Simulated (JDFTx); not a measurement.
# Energy of BaTiO3 along an even scaling of the cell

System: BaTiO3 (5 atoms in the cell).
Method: Kohn-Sham DFT of a periodic cell, PBEsol, PseudoDojo-SR-PBEsol-0.4.1-standard, no spin polarisation (JDFTx 1.7.0 (patched build)).

The 7 runs differ only in the geometry, by an even scaling of the cell at fixed fractional positions. The structure derives from an entry of the Crystallography Open Database.

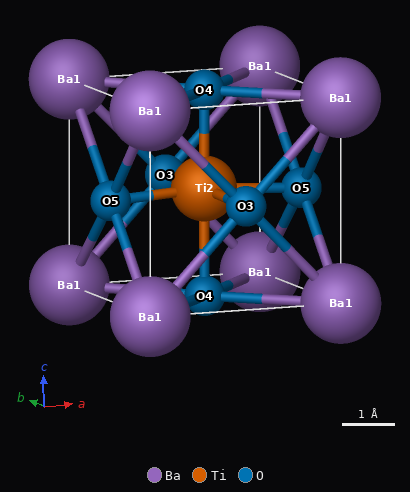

Figure 1. The structure of run 4 (ball-and-stick view of the cell of the calculation, seen slightly off an axis; atoms are numbered from 1 in the order of the input). An atom can appear more than once, as a periodic image.

## Input of run 4
```
lattice \
    7.5315034697     0.0000000000     0.0000000000 \
    0.0000000000     5.3609640430    -5.3609640430 \
    0.0000000000     5.3765542835     5.3765542835
coords-type Lattice
ion Ba     0.0000000000     0.0000000000     0.0000000000 1
ion Ti     0.5000000000     0.5124000000     0.5124000000 1
ion O      0.5000000000     0.9918400000     0.5052400000 1
ion O      0.5000000000     0.5052400000     0.9918400000 1
ion O      0.0000000000     0.4874000000     0.4874000000 1

ion-species pseudo/Ba.upf
ion-species pseudo/Ti.upf
ion-species pseudo/O.upf
elec-cutoff 42 336
elec-ex-corr gga-PBEsol
kpoint-folding 7 7 7
elec-smearing Fermi 0.0018374661
elec-n-bands 27
electronic-SCF nIterations 100 energyDiffThreshold 1e-09
electronic-minimize nIterations 30 energyDiffThreshold 1e-7
forces-output-coords Cartesian

dump-name run.$VAR
dump End Ecomponents EigStats BandEigs Kpoints Forces Stress
```

Command:
```bash
jdftx -c 1 -i BaTiO3.in -o BaTiO3.out
```

Lattice vectors (Å) and fractional positions of run 4:
```
   3.985500    0.000000    0.000000
   0.000000    2.836900    2.845150
   0.000000   -2.836900    2.845150
Ba  0.000000  0.000000  0.000000
Ti  0.500000  0.512400  0.512400
O   0.500000  0.991840  0.505240
O   0.500000  0.505240  0.991840
O   0.000000  0.487400  0.487400
```

Run 6 differs from it as follows:
```diff
-    7.5315034697     0.0000000000     0.0000000000 \
-    0.0000000000     5.3609640430    -5.3609640430 \
-    0.0000000000     5.3765542835     5.3765542835
+    7.6306135652     0.0000000000     0.0000000000 \
+    0.0000000000     5.4315111337    -5.4315111337 \
+    0.0000000000     5.4473065325     5.4473065325
```

## Results, with one run withheld

```csv
run,volume per atom (Å³),"free energy per atom, from the lowest run given (meV)",pressure (GPa),gap on the mesh (eV)
1,12.095,11.98,7.90,2.06
2,12.353,2.73,3.61,2.02
3,12.610,0.00,−0.23,1.97
4,12.867,3.09,−3.64,1.93
5,13.125,11.38,−6.70,1.89
6,13.382,?,?,?
7,13.639,41.40,−11.87,1.80
```

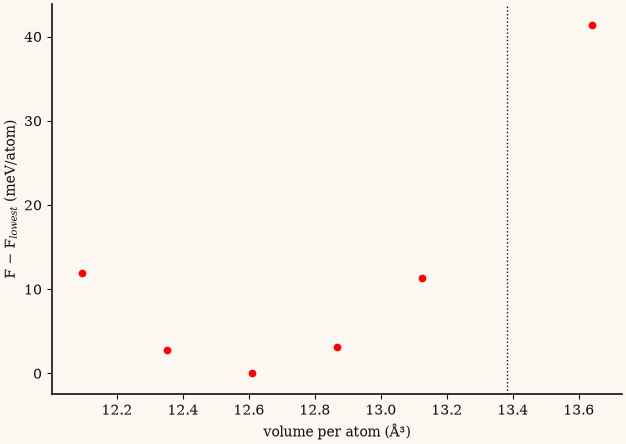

Figure 2. Free energy per atom of the runs given; the dotted line marks run 6.

What should run 6 give?

A cubic polynomial in V^(−2/3) (the Birch–Murnaghan form), fitted to the 6 runs given, misses them by at most 0.01 meV per atom. With x = V^(−2/3) − 0.18309 Å⁻², it reads F = 1.1993 − 1485.3 x + 4.5868e+05 x² + 5.4326e+05 x³ (meV per atom). At run 6 it gives 24.31 meV per atom, and the run itself gives 24.32. The slope of the fit gives a pressure −dF/dV of −9.40 GPa there, and the run prints −9.43 GPa. The fit has its minimum at 12.597 Å³ per atom, where V d²F/dV² gives 178 GPa. Cell shape and fractional positions are held, so this is the stiffness under even scaling; the relaxed bulk modulus wasn't computed. The gap on the mesh goes, without turning, from 2.06 eV in run 1 to 1.80 eV in run 7; run 6 has 1.85 eV. These are gaps of this functional on this mesh, which can miss the band edges; they aren't the measured gap.

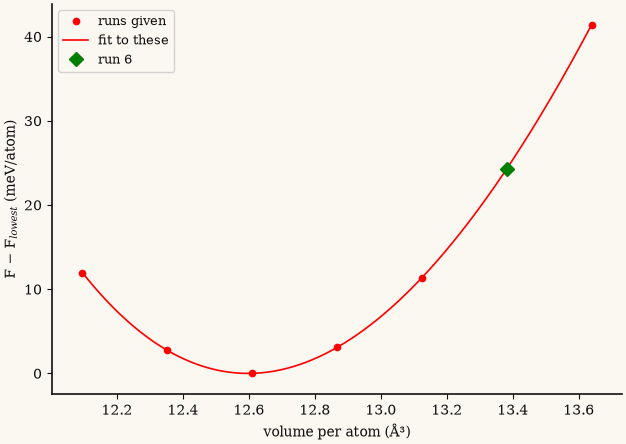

Figure 3. The fit and the withheld run.

## Some lines of the output (run 6)
```
[...]
unit cell volume = 451.536
     Etot =     -132.3073122425983570
        F =     -132.3073122426371526
	HOMO-LUMO gap: +0.067845
	Optical gap  : +0.073807 at state 0 ( [ +0.000000 +0.000000 +0.000000 ] spin 0 )
```

Time and hardware: 7 timed runs behind this (PBEsol equation of state; inputs of 5 atoms) took 3.8 to 4.7 min of wall time each (median 4.1 min), on one thread of AMD EPYC 9R45 (Zen 5). The hosts were shared with other jobs.
